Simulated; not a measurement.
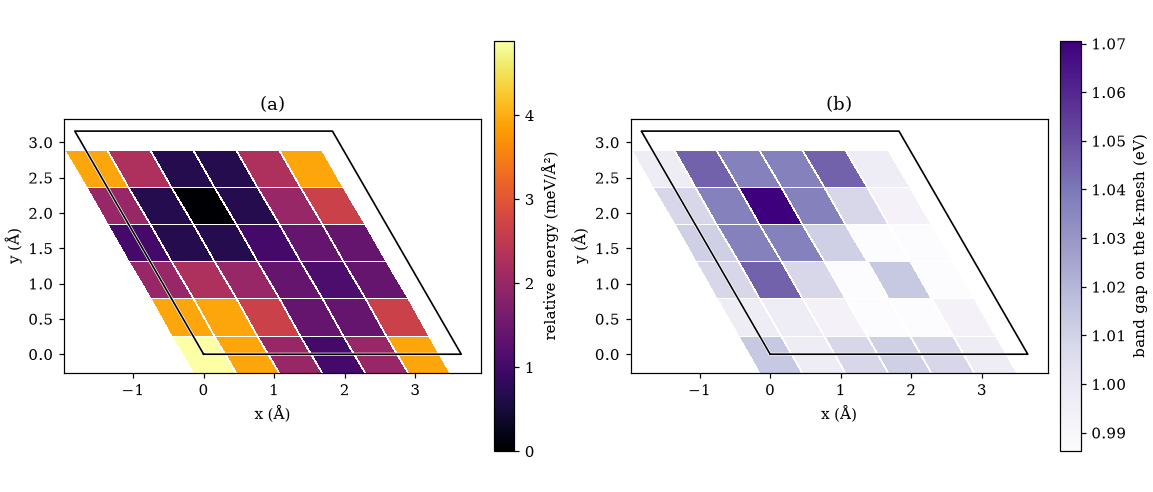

A bilayer of two ZrS₂ sheets (1T type) (6 atoms in the cell). 
- The upper layer of a bilayer is slid over the lower one; relaxed at each slide: nothing; the origin of the map has S4 above S3; the distance between the facing planes is held at 3.24 Å.
- Places are given modulo a cell vector. The map is drawn in real space over the plane of the slide.
- The scan uses a 6 × 6 grid; 10 points were computed and 26 follow by symmetry.
- Energies: meV/Å², counted from the lowest grid point.
- At a held distance the lowest stacking need not be the one that binds best once the distance relaxes.
- Level of theory: DFT PBE+D3(BJ), scalar-relativistic, plane waves, PAW. Settings: cutoff 420 eV, k-mesh 9×9×1, gaussian smearing 0.05 eV, no spin polarisation.

Panel (a) is the energy and panel (b) the computed band gap on the k-mesh on the same grid.

Drawn: one coloured cell a grid point, the outline of one cell of the plane.

Question: How does the band gap on the k-mesh vary over the map, and what is it at the lowest grid point?

Answer: It runs from 0.99 eV at (3/6, 1/6) of the cell vectors to 1.07 eV at (2/6, 4/6) of the cell vectors. At the lowest grid point, (2/6, 4/6) of the cell vectors, it is 1.07 eV.

| second ↓, first → | 0/6 | 1/6 | 2/6 | 3/6 | 4/6 | 5/6 |
| --- | --- | --- | --- | --- | --- | --- |
| 5/6 | 1.00 | 1.05 | 1.04 | 1.04 | 1.05 | 1.00 |
| 4/6 | 1.01 | 1.04 | 1.07 | 1.04 | 1.01 | 0.99 |
| 3/6 | 1.01 | 1.04 | 1.04 | 1.01 | 0.99 | 0.99 |
| 2/6 | 1.01 | 1.05 | 1.01 | 0.99 | 1.01 | 0.99 |
| 1/6 | 1.00 | 1.00 | 0.99 | 0.99 | 0.99 | 0.99 |
| 0/6 | 1.01 | 1.00 | 1.01 | 1.01 | 1.01 | 1.00 |

PAW datasets: the set soft_1.

The run behind this (6 atoms in its input) needed 3.9 min of wall time on one thread of Intel Xeon Platinum 8259CL (Skylake/Cascade Lake). Command: `dft run input.yaml --threads 1 --pin off --max-ram 3072MiB --backend cpu --events-out ev --progress --plain --runs-dir out`. The host was shared with other jobs. The program was a development build.
